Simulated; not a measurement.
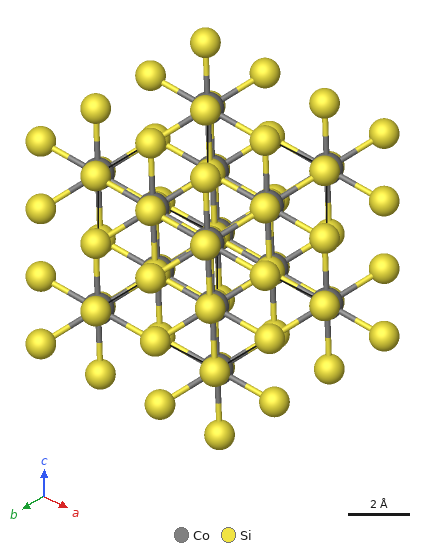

The starting point is a crystal of CoSi2 (set up in Fm-3m). The picture is a ball-and-stick view of the conventional cell (4 times the calculation's cell), seen from a free direction. Lengths and directions refer to the drawn axes.

All numbers below come from DFT, PBEsol, PAW with the program's default frozen-core files, scalar-relativistic. Set-up: plane-wave cutoff 420 eV; k-point mesh 11 × 11 × 11; occupations fermi dirac; smearing width 0.05 eV; collinear spin.

Change: All lengths are scaled by −0.3 % (volume −1.0 %), the atoms keeping their fractional coordinates. No relaxation follows.

Predict the response.

Answer. Near-neighbour distances before and after: Co–Si 2.323 → 2.315 Å. The space group stays Fm-3m (No. 225). Energy change: −3.7 meV per atom. The pressure goes from −5.4 to −3.7 GPa. All forces vanish by symmetry.

Cost: of two timed runs behind this (inputs of 3 atoms), the shorter took 10 s of wall time and the longer 47 s, on one thread of Arm Neoverse V1. The hosts were shared, so the times are rough. The program was a development build.
